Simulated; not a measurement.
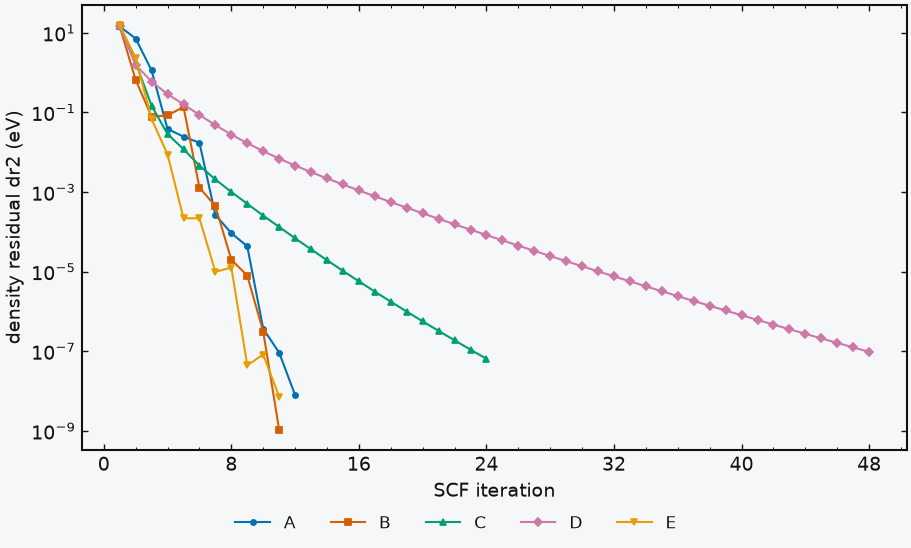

Several SCF runs on one cell, each with SCF settings of its own.
The run: MnPt (P4/mmm, 2 atoms in the cell), by DFT, PBE, PAW, plane waves, scalar-relativistic; cutoff 420 eV, 10×10×8 k-mesh, Fermi–Dirac smearing of 0.1 eV, collinear spins.

A: MSR1 mixing, preconditioner ldos
B: default SCF settings
C: linear mixing, beta 0.4, Kerker
D: linear mixing, beta 0.2, Kerker
E: Broyden, beta 0.4, magnetisation mixing 0.4

> How did each run end?

Run B converged in 11 iterations. Run E converged in 11 iterations. Run A converged in 12 iterations. Run C converged in 24 iterations. Run D converged in 48 iterations.

The converged runs agree in energy within 1 meV per atom.

Timing: 5 timed runs behind this (inputs of 2 atoms) needed 6.9 to 13 s of wall time each (median 7 s), on 2 threads of Intel Xeon Platinum 8175M (Skylake/Cascade Lake). The hosts were shared with other jobs. The program was a development build.
